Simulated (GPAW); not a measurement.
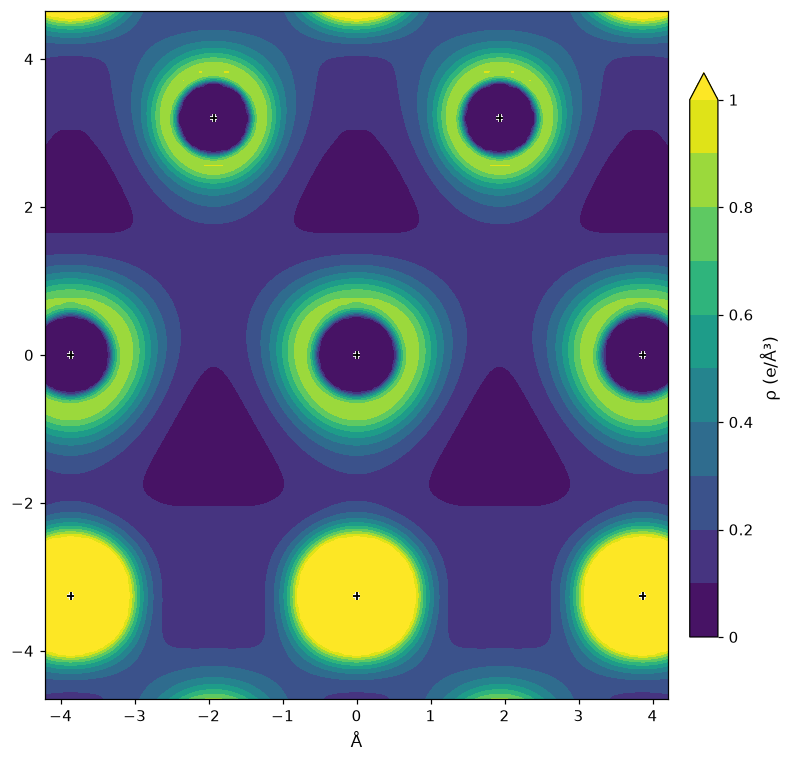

The valence pseudo-density on a plane through atoms (crosses mark nuclei in the plane).

Method: Kohn-Sham DFT of a periodic cell, PBE, GPAW PAW data sets (gpaw-data 1.2.1) in GPAW 26.7.0.

Candidates:
A. ZrGeTe, a = 3.87 Å, b = 3.87 Å, c = 8.60 Å, α = 90.00°, β = 90.00°, γ = 90.00°. Space group P4/nmm; not relaxed (largest force 0.5 eV/Å); computed pressure about 2 GPa in this cell.
B. InAs, a = 6.04 Å, b = 6.04 Å, c = 6.04 Å, α = 90.00°, β = 90.00°, γ = 90.00°. Space group F-43m; computed pressure about 4 GPa in this cell.
C. InP, a = 5.54 Å, b = 5.54 Å, c = 5.54 Å, α = 90.00°, β = 90.00°, γ = 90.00°. Space group Fm-3m; a cell that goes back to a database of computed crystals (as listed there, or changed since), not necessarily the ambient phase.

### Which system is this?

Candidate A: ZrGeTe on the (010) plane of the conventional cell, which holds Te, Zr and Ge. Zr–Te (3.26 Å): ρ is about 0.2 e/Å³ halfway, with its minimum of 0.17 e/Å³ about 1.4 Å from Zr.

Wall-clock times: PBE single point (2 runs, 2 to 6 atoms), 14 to 49 s each; PBE band structure (2 atoms), 37 s. They ran on one thread of various Arm Neoverse and Intel Xeon processors. Each time covers all that its run computed. The hosts were shared with other jobs.
